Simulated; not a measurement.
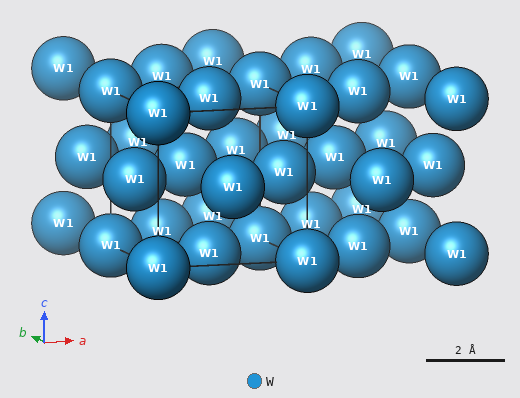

The starting point is a symmetric starting cell of W. The picture is a spheres-only view of the conventional cell (4 times the calculation's cell), repeated 2 × 2 × 1 with one cell outlined, seen slightly off an axis. Lengths and directions refer to the drawn axes.

These are results of an electronic-structure code, DFT PBE, scalar-relativistic, plane waves, PAW, not measurements. Settings: plane-wave cutoff 420 eV; k-point mesh 18 × 18 × 18; occupations gaussian; smearing width 0.1 eV; no spin polarisation.

Change: All lengths are scaled by −1.5 % (volume −4.3 %), the atoms keeping their fractional coordinates. No relaxation follows. The starting cell wasn't computed here and needn't be at equilibrium, so the pressure needn't be due to the change alone.

What does the calculation give for the changed structure?

The pressure is 8.1 GPa (not all of it need come from the change, since the unchanged cell can be under pressure at this level too). All forces vanish by symmetry. Among the bonded contacts that change: W–W 2.871 → 2.829 Å. The space group stays Fm-3m (No. 225).

Drawn alike, the variant:

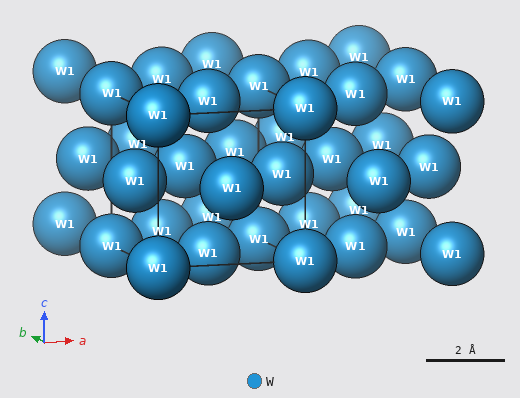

Run time: the PBE single point behind this took 5.2 s of wall time on one thread (processor not recorded). Command: `dft run input.yaml --threads 1 --pin off --max-ram 1331MiB --backend cpu --events-out ev --progress --plain --runs-dir out`. The program was a development build.
